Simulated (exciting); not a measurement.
**A series of single points on TaC**

System: TaC (Fm-3m, 2 atoms in the cell).
Method: Kohn-Sham DFT of a periodic cell, PBE, all-electron LAPW+lo, shipped species files, no spin polarisation (exciting sodium).

The 7 runs differ only in the geometry, by an even scaling of the cell at fixed fractional positions. The structure derives from an entry of the Crystallography Open Database.

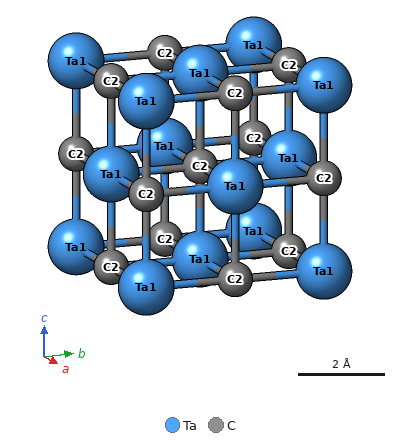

Figure 1. The structure of run 4 (ball-and-stick view of the cell 4 times as large as that of the calculation, set on its symmetry axes, seen slightly off an axis; atoms are numbered from 1 in the order of the input).

**Input of run 4**
```
<input>
  <title>TaC</title>
  <structure speciespath="./" tshift="false">
    <crystal scale="1">
      <basevect>0.000000000000 4.200861175043 4.200861175043</basevect>
      <basevect>4.200861175043 0.000000000000 4.200861175043</basevect>
      <basevect>4.200861175043 4.200861175043 0.000000000000</basevect>
    </crystal>
    <species speciesfile="Ta.xml" rmt="2.29">
      <atom coord="0.000000000000 0.000000000000 0.000000000000"/>
    </species>
    <species speciesfile="C.xml" rmt="1.45">
      <atom coord="0.500000000000 0.500000000000 0.500000000000"/>
    </species>
  </structure>
  <groundstate do="fromscratch" ngridk="10 10 10" rgkmax="7" gmaxvr="14" lmaxapw="10" lmaxmat="10" lmaxvr="8" xctype="GGA_PBE" stype="Fermi Dirac" swidth="0.00183747" nempty="14" ValenceRelativity="iora*" epsengy="1e-06" epspot="1e-06" maxscl="80" tforce="true" outputlevel="normal"/>
</input>
```

Command:
```bash
OMP_NUM_THREADS=1 exciting_smp
```

Lattice vectors (Å) and fractional positions of run 4:
```
   0.000000    2.223000    2.223000
   2.223000    0.000000    2.223000
   2.223000    2.223000    0.000000
Ta  0.000000  0.000000  0.000000
C   0.500000  0.500000  0.500000
```

Run 3 has the same physical settings and fractional positions; its lattice vectors (Å) are:
```
   0.000000    2.208080    2.208080
   2.208080    0.000000    2.208080
   2.208080    2.208080    0.000000
```

**Results, with one run withheld**

```csv
run,volume per atom (Å³),"free energy per atom, from the lowest run given (meV)"
1,10.326,80.03
2,10.546,43.51
3,10.766,?
4,10.985,4.61
5,11.205,0.00
6,11.425,4.10
7,11.645,15.98
```

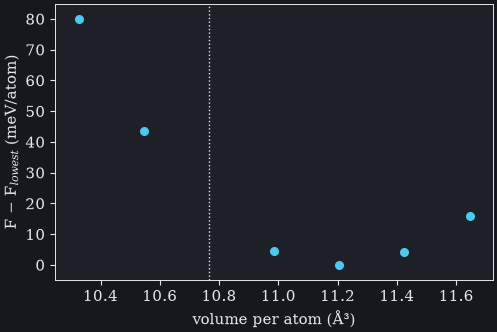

Figure 2. Free energy per atom of the runs given; the dotted line marks run 3.

Fit the runs given and predict run 3.

A cubic polynomial in V^(−2/3) (the Birch–Murnaghan form), fitted to the 6 runs given, misses them by at most 0.02 meV per atom. With x = V^(−2/3) − 0.20211 Å⁻², it reads F = 3.7887 + 3097.2 x + 6.3532e+05 x² + 2.2201e+05 x³ (meV per atom). At run 3 it gives 18.73 meV per atom, and the run itself gives 18.72. The fit has its minimum at 11.208 Å³ per atom, where V d²F/dV² gives 321 GPa: the bulk modulus at this level, since symmetry fixes the shape and the positions.

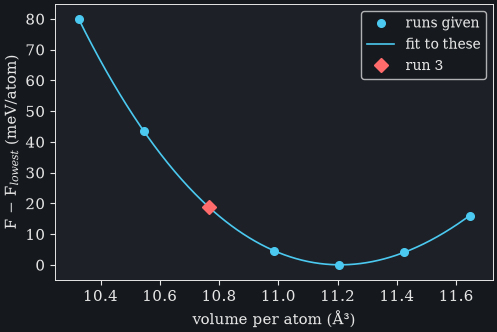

Figure 3. The fit and the withheld run.

**Some lines of the output (run 3)**
```
[...]
 Fermi energy                               :         0.58666653
 DOS at Fermi energy (states/Ha/cell)       :         6.68971217
 Absolute change in total energy   (target) :  0.756421E-05  ( 0.100000E-05)
 Total energy                               :    -15664.26459139
 DOS at Fermi energy (states/Ha/cell)       :         6.68971251
 Absolute change in total energy   (target) :  0.410920E-05  ( 0.100000E-05)
 Total energy                               :    -15664.26459197
 DOS at Fermi energy (states/Ha/cell)       :         6.68971239
 Absolute change in total energy   (target) :  0.586633E-06  ( 0.100000E-05)
 Total energy                               :    -15664.26459205
 DOS at Fermi energy (states/Ha/cell)       :         6.68971238
 Absolute change in total energy   (target) :  0.804903E-07  ( 0.100000E-05)
 Total energy                               :    -15664.26459221
 DOS at Fermi energy (states/Ha/cell)       :         6.68971257
```

Notes: Spin–orbit coupling is left out, which matters for Ta.

Wall time of the runs with 2 atoms in the input: PBE equation of state (6 runs), 90 s to 2.4 min each; PBE single point, 2 min. They ran on one thread of Intel Xeon 6975P-C (Granite Rapids). This isn't a like-for-like benchmark. The hosts were shared, so the times are rough.
